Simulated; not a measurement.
## Molecular dynamics, with input and output: EuAgBi (part 1 of 5)

- system: EuAgBi (disordered cell, 18 atoms in the cell)
- method: DFT PBE, scalar-relativistic, plane waves, PAW, spin-polarised

The structure derives from an entry of the Crystallography Open Database. It belongs to a series of runs on one base structure; here: melt, thermostat set to 2400 K. Figures and captions count atoms from 1; the log counts them from 0 in places.

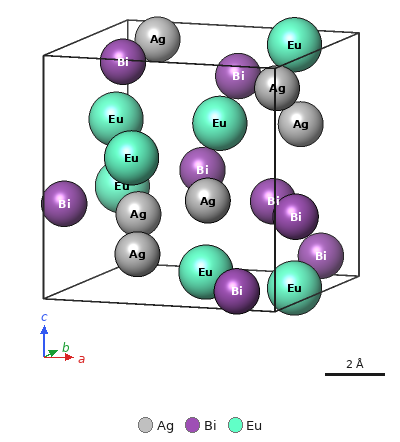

Fig. 1: The structure as given in the input (spheres-only view of the cell of the calculation, seen slightly off an axis). An atom can appear more than once, as a periodic image.

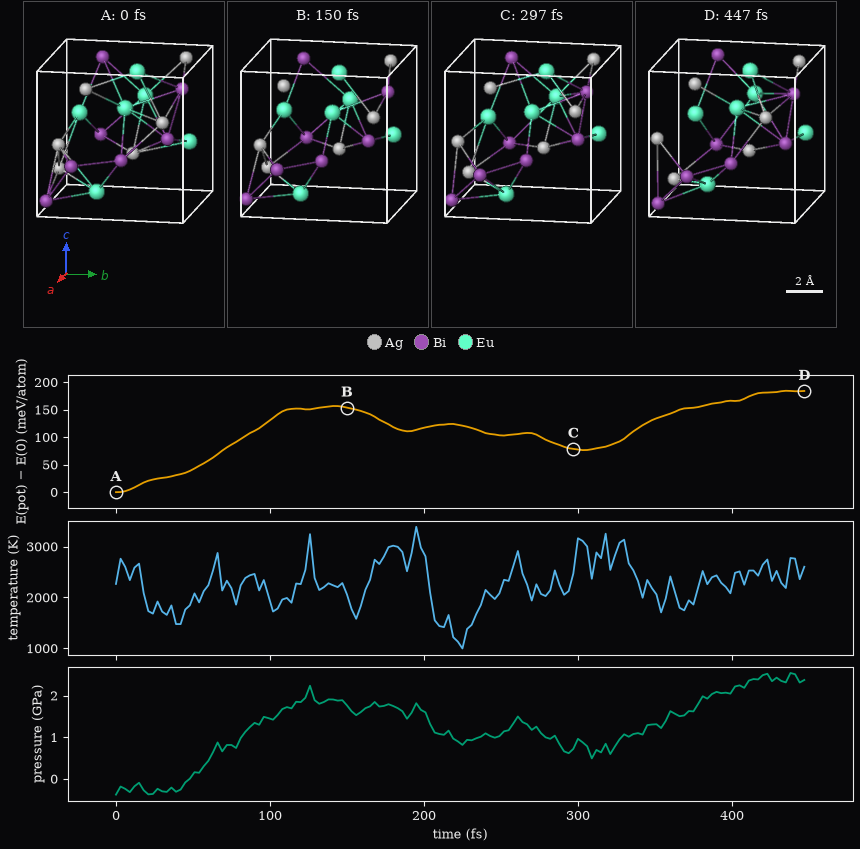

Fig. 2: Frames of the molecular dynamics (ball-and-stick, simulation cell, seen slightly off an axis) above the curves, on which the letters mark them. The trajectory kept here has 150 frames over 447 fs. The temperature starts at 2267 K, ranges from 999 to 3388 K and averages 2328 K over the second half. The potential energy ends 184.1 meV/atom above its first value. With the common drift removed, the root-mean-square displacement is 0.58 Å, and Ag5 has moved furthest (0.98 Å).

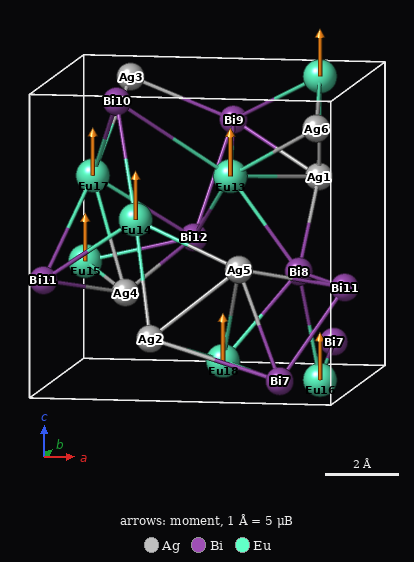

Fig. 3: Magnetic moments of the sites as orange arrows (ball-and-stick view of the cell of the calculation, seen slightly off an axis; atoms are numbered from 1 in the order of the input); small moments hardly show. The run is collinear, so the axis drawn is arbitrary. Site moments: Eu14 (6.90 μB); Eu13 (6.79 μB); Eu15 (6.78 μB); Eu17 (6.75 μB); Eu18 (6.74 μB); Eu16 (6.71 μB). They are counted near the atoms and needn't add up to the moment of the cell.

The input that produced these results follows, with the program's output.

### Input file
```yaml
crystal:
  lattice:
    - [8.4213321609, 0.0, 0.0]
    - [0.0, 8.4213321609, 0.0]
    - [0.0, 0.0, 8.4213321609]
  atoms:
    - { symbol: Ag, position: [0.8127947758, 0.8212767946, 0.6409363036] }
    - { symbol: Ag, position: [0.3952087923, 0.0288152856, 0.200047209] }
    - { symbol: Ag, position: [0.1819887998, 0.855868429, 0.9507988569] }
    - { symbol: Ag, position: [0.2284218199, 0.4998776814, 0.2871802742] }
    - { symbol: Ag, position: [0.6800295659, 0.0823728844, 0.4278340495] }
    - { symbol: Ag, position: [0.8953511031, 0.3126282545, 0.8676450682] }
    - { symbol: Bi, position: [0.8253139007, 0.0271837624, 0.0705303452] }
    - { symbol: Bi, position: [0.7977999491, 0.5346755974, 0.3651740099] }
    - { symbol: Bi, position: [0.5161564599, 0.8953217431, 0.8122461255] }
    - { symbol: Bi, position: [0.2364551153, 0.2944576447, 0.9438840778] }
    - { symbol: Bi, position: [1.0040434427, 0.2343725678, 0.3565659044] }
    - { symbol: Bi, position: [0.4059972826, 0.7730174909, 0.4374448429] }
    - { symbol: Eu, position: [0.5739827487, 0.5167696603, 0.6763395257], spin: 7.57 }
    - { symbol: Eu, position: [0.3243239325, 0.1545347525, 0.5741097928], spin: 7.57 }
    - { symbol: Eu, position: [0.0331584856, 0.846561101, 0.3411529264], spin: 7.57 }
    - { symbol: Eu, position: [0.8463559907, 0.6555653413, 0.9935275195], spin: 7.57 }
    - { symbol: Eu, position: [0.1097160698, 0.5609468653, 0.662167561], spin: 7.57 }
    - { symbol: Eu, position: [0.5838775035, 0.3246458241, 1.0933603587], spin: 7.57 }
basis:
  ecutwfc: 420
kpoints:
  mp_grid: { grid: [1, 1, 1] }
hamiltonian:
  xc: pbe
scf:
  occupations: { method: gaussian, width: 0.1 }
  lower_state_search: "off"
  convergence: { dr2_threshold: 1.0e-06 }
output:
  forces: true
  stress: true
  eigenvalues: true
  populations: true
magnetization:
  spin_polarized: true
md:
  timestep: 3.0
  n_steps: 149
  ensemble: nvt_langevin
  friction: 0.04
  temperature: 2400
  initial_velocities: maxwell_boltzmann
  seed: 732421
```

Launch command:
```bash
dft run input.yaml --threads 8 --pin off --max-ram 14336MiB --backend cpu --events-out ev --progress --plain --runs-dir out
```

### Output
```
Warning: md: disabling space-group detection — thermal motion breaks the input geometry's symmetry, so no spatial operation reduces the k-mesh or symmetrises the density; time reversal is kept, so that k and −k are solved as one point where they differ and the mesh holds both, and exact exchange and, on two spinor components, a DFT+U term hold to it where the run has them: on two components no moment then forms, and a state that bears one, which a typed moment (crystal.atoms[].spin; refused beside efield: under a hybrid functional) reaches, can lie lower, under hf by electronvolts; crystal.symmetry.detect: false (a key that needs symmetry detection or time reversal refuses this as the deck is read) with time_reversal: false beside it drops time reversal too
Warning: scf.convergence.dr2_threshold = 1e-6 eV is looser than this run's default, which is 1e-7 eV or tighter. The error in the forces grows as the threshold's square root, so leave the key out unless less accurate forces are enough
Warning: output.stress: scf.convergence.dr2_threshold = 1e-6 eV is looser than the 1.8e-9 eV advised for a printed stress (1e-10 eV for each atom of the cell: 18). What an SCF threshold leaves in a stress goes as its square root, and in the free energy as the threshold itself, and one threshold admits the most on a small cell: of the crystals measured, under no hybrid functional and no lock of the moments, on runs that ended without the residual-converged pass, on stresses that held no estimate of that error, the worst erred by over 100 MPa in a component at 1e-7 eV an atom and by under 5 at 1e-10. Set scf.convergence.dr2_threshold to 1.8e-9 eV or tighter. The threshold is an SCF's pass mark: one that does not reach it within its budget of iterations ends unconverged, or closes short of it on a stop that the run arms, and scf.convergence.dr2_threshold's page says what that costs each kind of run
Eu: projections on atomic orbitals take those of the free atom [Kr 4d10] 4f7 5s2 5p6 5d0 6s2, of charge +0.00 (hamiltonian.pseudopotentials.projection_atoms); the dataset's partial waves leave at most 1.0e-3 of an orbital's norm unspanned inside its sphere
Engine: dft, aarch64-unknown-linux-gnu
Pseudopotentials: kind: paw
Pseudopotential: Ag, paw, valence charge 19, recommended cutoff 420 eV (normal), Ag.paw
Pseudopotential: Bi, paw, valence charge 15, recommended cutoff 420 eV (normal), Bi.paw
Pseudopotential: Eu, paw, valence charge 17, recommended cutoff 420 eV (normal), Eu.paw
Functional definition: PBE
  parameter kappa = 0.804
  parameter beta = 0.06672455060314922
  exchange = pbe_x(kappa = kappa, mu = beta*pi^2/3)
  correlation = pbe_c(beta = beta)
Crystal: 18 atoms, lattice volume = 597.231 Å³
Basis set: ecut = 420 eV, 11753 PW (Γ), exchange–correlation on 120×120×120 points (8 copies of the dense FFT grid, shifted against one another)
Bands: 211, of which v1, the nominal top of the filled ones, is band 153 counted from 1 (152 counted from 0)
Symmetry: 1 space group operations
k-points: 1
Non-local potential: Ag, projectors of the file, l = 0: 3, l = 1: 2, l = 2: 2, l = 3: 1
Non-local potential: Bi, projectors of the file, l = 0: 2, l = 1: 2, l = 2: 2, l = 3: 2
Non-local potential: Eu, projectors of the file, l = 0: 3, l = 1: 2, l = 2: 2, l = 3: 3
PAW form: soft (Blöchl's): semilocal exchange-correlation on the pseudo side does not see the compensation charge
PAW one-centre angular grid: Ag, 590 points (default); XC on 64 Gauss nodes
PAW one-centre angular grid: Bi, 590 points (default); XC on 64 Gauss nodes
PAW one-centre angular grid: Eu, 590 points (default); XC on 64 Gauss nodes
Initial density: superposition of atomic densities (chi_scale 0.1, normalization cell)
Starting moments: Σ|m| = 45.42 μB on 6 of 18 sites
Initial wavefunctions: pseudopotential atomic-orbital guess
Functional: x = pbe(κ = 0.804, μ = 0.2195149727645171), c = pbe(β = 0.06672455060314922)
SCF iter   1: F=—  HF=-172519.593412 eV  |F-HF|=—  |Δ(HF+E_count)|=         —  Δρ=1.98e-1 (↑1.98e-1 ↓1.44e-1)  dr2=4.17e1  dr2_m=1.57e2  M=44.000 μB ∫|m|=46.317 μB  β_m=1.00  ethr=3.10e-3  ⟨swp⟩=6.0  Hψ=1386  notcnv=0  defer=1
preconditioner: auto → Resta (q_TF=auto, 2.441 Å⁻¹)  ε∞=4.8  [insulator: Δε(μ)=0.211 eV  Ē_g=12.251 eV  σ=0.100 eV  W_gap=0.86  n_scr=146 (ndim 8)  ℏωp=23.8 eV  f_vac=0.028  D(μ)=4.16/eV (n_scr^D=18)  ε∞_Penn≈4.8]
spin=Collinear: Resta preconditioning applied to the charge; magnetization (m = ρ↑ − ρ↓) channel mixes plain (no charge-response kernel on spin).
SCF iter   2: F=—  HF=-172482.365096 eV  |F-HF|=—  |Δ(HF+E_count)|=    3.72e1  Δρ=3.03e-2 (↑3.03e-2 ↓1.81e-2)  dr2=3.79e0  dr2_m=2.79e0  M=42.051 μB ∫|m|=43.929 μB  β_m=1.00  ethr=3.10e-3  ⟨swp⟩=3.5  Hψ=979  notcnv=0  defer=61
SCF iter   3: F=—  HF=-172495.808465 eV  |F-HF|=—  |Δ(HF+E_count)|=    1.34e1  Δρ=8.31e-3 (↑8.31e-3 ↓4.72e-3)  dr2=9.93e-1  dr2_m=5.88e-2  M=42.000 μB ∫|m|=43.270 μB  β_m=1.00  ethr=1.24e-3  ⟨swp⟩=5.5  Hψ=742  notcnv=0  defer=60
SCF iter   4: F=—  HF=-172512.001370 eV  |F-HF|=—  |Δ(HF+E_count)|=    1.62e1  Δρ=1.28e-2 (↑1.28e-2 ↓3.72e-3)  dr2=1.12e0  dr2_m=2.87e-1  M=41.941 μB ∫|m|=42.805 μB  β_m=0.30  ethr=3.25e-4  ⟨swp⟩=6.0  Hψ=824  notcnv=0  defer=59
SCF iter   5: F=—  HF=-172520.079136 eV  |F-HF|=—  |Δ(HF+E_count)|=    8.08e0  Δρ=5.99e-3 (↑5.99e-3 ↓3.99e-3)  dr2=2.98e-1  dr2_m=8.72e-2  M=42.000 μB ∫|m|=42.962 μB  β_m=0.30  ethr=3.25e-4  ⟨swp⟩=6.5  Hψ=900  notcnv=0  defer=60
SCF iter   6: F=—  HF=-172523.556070 eV  |F-HF|=—  |Δ(HF+E_count)|=    3.48e0  Δρ=3.92e-3 (↑3.92e-3 ↓3.88e-3)  dr2=1.42e-1  dr2_m=5.27e-2  M=42.000 μB ∫|m|=42.948 μB  β_m=0.30  ethr=9.75e-5  ⟨swp⟩=4.0  Hψ=759  notcnv=0  defer=62
SCF iter   7: F=—  HF=-172525.517008 eV  |F-HF|=—  |Δ(HF+E_count)|=    1.96e0  Δρ=4.95e-3 (↑4.95e-3 ↓3.22e-3)  dr2=7.02e-2  dr2_m=8.20e-2  M=41.997 μB ∫|m|=42.848 μB  β_m=0.30  ethr=4.64e-5  ⟨swp⟩=6.5  Hψ=1053  notcnv=0  defer=61
Mixer restart at iter 7: flushing history
spin-set hold released at iteration 7 (site moments contracting): the magnetisation degrees of freedom join the quasi-Newton model from the next iteration; the mixer history was flushed
SCF iter   8: F=—  HF=-172526.386741 eV  |F-HF|=—  |Δ(HF+E_count)|=   8.70e-1  Δρ=3.15e-3 (↑3.15e-3 ↓2.79e-3)  dr2=6.32e-2  dr2_m=3.55e-2  M=42.000 μB ∫|m|=42.903 μB  β_m=0.63  ethr=2.29e-5  ⟨swp⟩=6.5  Hψ=982  notcnv=0  defer=61
SCF iter   9: F=—  HF=-172528.266816 eV  |F-HF|=—  |Δ(HF+E_count)|=    1.88e0  Δρ=1.35e-1 (↑1.35e-1 ↓3.37e-3)  dr2=1.40e2  dr2_m=2.52e1  M=40.000 μB ∫|m|=40.617 μB  β_m=0.28  ethr=2.07e-5  ⟨swp⟩=7.0  Hψ=1313  notcnv=0  defer=58  recentre
SCF iter  10: F=—  HF=-172527.276696 eV  |F-HF|=—  |Δ(HF+E_count)|=   9.90e-1  Δρ=1.84e-2 (↑1.84e-2 ↓1.41e-3)  dr2=2.51e0  dr2_m=4.77e-1  M=41.963 μB ∫|m|=42.759 μB  β_m=0.21  ethr=2.07e-5  ⟨swp⟩=5.5  Hψ=1107  notcnv=0  defer=61
SCF iter  11: F=—  HF=-172527.284665 eV  |F-HF|=—  |Δ(HF+E_count)|=   7.97e-3  Δρ=6.72e-3 (↑6.72e-3 ↓1.24e-3)  dr2=3.78e-1  dr2_m=5.74e-2  M=42.000 μB ∫|m|=42.936 μB  β_m=0.24  ethr=2.07e-5  ⟨swp⟩=5.5  Hψ=988  notcnv=0  defer=63
SCF iter  12: F=—  HF=-172527.261248 eV  |F-HF|=—  |Δ(HF+E_count)|=   2.34e-2  Δρ=5.62e-3 (↑5.62e-3 ↓7.90e-4)  dr2=2.59e-1  dr2_m=4.17e-2  M=42.000 μB ∫|m|=42.917 μB  β_m=0.21  ethr=2.07e-5  ⟨swp⟩=3.5  Hψ=667  notcnv=0  defer=61
SCF iter  13: F=—  HF=-172527.247272 eV  |F-HF|=—  |Δ(HF+E_count)|=   1.40e-2  Δρ=4.62e-3 (↑4.62e-3 ↓5.56e-4)  dr2=1.76e-1  dr2_m=2.85e-2  M=42.000 μB ∫|m|=42.911 μB  β_m=0.22  ethr=2.07e-5  ⟨swp⟩=4.5  Hψ=460  notcnv=0  defer=61
SCF iter  14: F=—  HF=-172527.240243 eV  |F-HF|=—  |Δ(HF+E_count)|=   7.03e-3  Δρ=3.93e-3 (↑3.93e-3 ↓3.76e-4)  dr2=1.26e-1  dr2_m=2.08e-2  M=42.000 μB ∫|m|=42.908 μB  β_m=0.23  ethr=2.07e-5  ⟨swp⟩=2.0  Hψ=452  notcnv=0  defer=61
SCF iter  15: F=—  HF=-172527.236622 eV  |F-HF|=—  |Δ(HF+E_count)|=   3.62e-3  Δρ=3.40e-3 (↑3.40e-3 ↓2.44e-4)  dr2=9.25e-2  dr2_m=1.55e-2  M=42.000 μB ∫|m|=42.905 μB  β_m=0.20  ethr=2.07e-5  ⟨swp⟩=3.5  Hψ=449  notcnv=0  defer=61
SCF iter  16: F=—  HF=-172527.230565 eV  |F-HF|=—  |Δ(HF+E_count)|=   6.06e-3  Δρ=2.29e-3 (↑2.29e-3 ↓1.14e-4)  dr2=4.14e-2  dr2_m=6.96e-3  M=42.000 μB ∫|m|=42.903 μB  β_m=0.12  ethr=2.07e-5  ⟨swp⟩=5.0  Hψ=422  notcnv=0  defer=61
SCF iter  17: F=—  HF=-172527.226419 eV  |F-HF|=—  |Δ(HF+E_count)|=   4.15e-3  Δρ=6.92e-4 (↑6.92e-4 ↓1.72e-4)  dr2=3.56e-3  dr2_m=7.19e-4  M=42.000 μB ∫|m|=42.889 μB  β_m=0.21  ethr=1.35e-5  ⟨swp⟩=3.5  Hψ=520  notcnv=0  defer=62
SCF iter  18: F=—  HF=-172527.226341 eV  |F-HF|=—  |Δ(HF+E_count)|=   7.87e-5  Δρ=7.16e-4 (↑7.16e-4 ↓7.02e-5)  dr2=4.45e-3  dr2_m=6.72e-4  M=42.000 μB ∫|m|=42.896 μB  β_m=0.21  ethr=1.16e-6  ⟨swp⟩=2.0  Hψ=596  notcnv=0  defer=56
SCF iter  19: F=—  HF=-172527.226202 eV  |F-HF|=—  |Δ(HF+E_count)|=   1.39e-4  Δρ=7.65e-4 (↑7.65e-4 ↓7.04e-5)  dr2=4.22e-3  dr2_m=7.90e-4  M=42.000 μB ∫|m|=42.887 μB  β_m=0.22  ethr=1.16e-6  ⟨swp⟩=5.5  Hψ=715  notcnv=0  defer=56
SCF iter  20: F=—  HF=-172527.225991 eV  |F-HF|=—  |Δ(HF+E_count)|=   2.11e-4  Δρ=1.51e-4 (↑1.51e-4 ↓3.65e-5)  dr2=1.36e-4  dr2_m=3.35e-5  M=42.000 μB ∫|m|=42.889 μB  β_m=0.20  ethr=1.16e-6  ⟨swp⟩=2.0  Hψ=514  notcnv=0  defer=56
SCF iter  21: F=—  HF=-172527.225841 eV  |F-HF|=—  |Δ(HF+E_count)|=   1.50e-4  Δρ=1.26e-4 (↑1.26e-4 ↓2.75e-5)  dr2=1.42e-4  dr2_m=2.40e-5  M=42.000 μB ∫|m|=42.891 μB  β_m=0.27  ethr=4.45e-8  ⟨swp⟩=3.0  Hψ=533  notcnv=0  defer=56
SCF iter  22: F=—  HF=-172527.225843 eV  |F-HF|=—  |Δ(HF+E_count)|=   2.54e-6  Δρ=3.67e-5 (↑3.67e-5 ↓1.33e-5)  dr2=1.14e-5  dr2_m=1.96e-6  M=42.000 μB ∫|m|=42.891 μB  β_m=0.28  ethr=4.45e-8  ⟨swp⟩=2.0  Hψ=700  notcnv=0  defer=56
SCF iter  23: F=—  HF=-172527.225845 eV  |F-HF|=—  |Δ(HF+E_count)|=   1.96e-6  Δρ=3.92e-5 (↑3.92e-5 ↓8.86e-6)  dr2=1.32e-5  dr2_m=1.93e-6  M=42.000 μB ∫|m|=42.891 μB  β_m=0.28  ethr=3.71e-9  ⟨swp⟩=2.0  Hψ=414  notcnv=0  defer=56
SCF iter  24: F=—  HF=-172527.225846 eV  |F-HF|=—  |Δ(HF+E_count)|=   4.53e-7  Δρ=2.36e-5 (↑2.36e-5 ↓5.31e-6)  dr2=4.94e-6  dr2_m=6.70e-7  M=42.000 μB ∫|m|=42.891 μB  β_m=0.23  ethr=3.71e-9  ⟨swp⟩=1.5  Hψ=391  notcnv=0  defer=56
SCF iter  25: F=-172527.225846 eV  HF=-172527.225846 eV  |F-HF|=1.09e-7  |Δ(HF+E_count)|=   9.97e-8  Δρ=7.64e-6 (↑7.64e-6 ↓3.49e-6)  dr2=7.98e-7  dr2_m=7.86e-8  M=42.000 μB ∫|m|=42.892 μB  ethr=3.27e-10  ⟨swp⟩=13.0  Hψ=2248  notcnv=0
SCF 1 converged in 25 iterations: F = -172527.225846 eV  dr2 = 7.98e-7
  greatest PAW one-centre occupation: 1.001 electrons in one spin orbital (limit 2), on the Eu atom at site 15 (counted from 0), in its partial waves of l = 0
md step     0: t =     0.00 fs  T =  2266.7 K  F+E_penalty+E_count = -172527.22584606 eV  E_kin = 5.273808 eV  P_inst = -0.3778 GPa  (25 SCF iters)
Initial density: handed on by an earlier stage of this run
Starting moments: Σ|m| = 45.42 μB on 6 of 18 sites; this step starts from the density that it was given
Initial wavefunctions: those handed on with the density
iter 1 solved again at ethr=1.12e-5 eV; its pass at ethr=3.10e-3 eV (dr2=3.44e-2 eV) is discarded
```

Time and hardware: the PBE dynamics run behind this (18 atoms in its input) took 15 min (wall time) on 8 threads of Arm Neoverse V1, with a peak memory of 1.3 GiB. The host was shared, so the time is rough. The program was a development build.
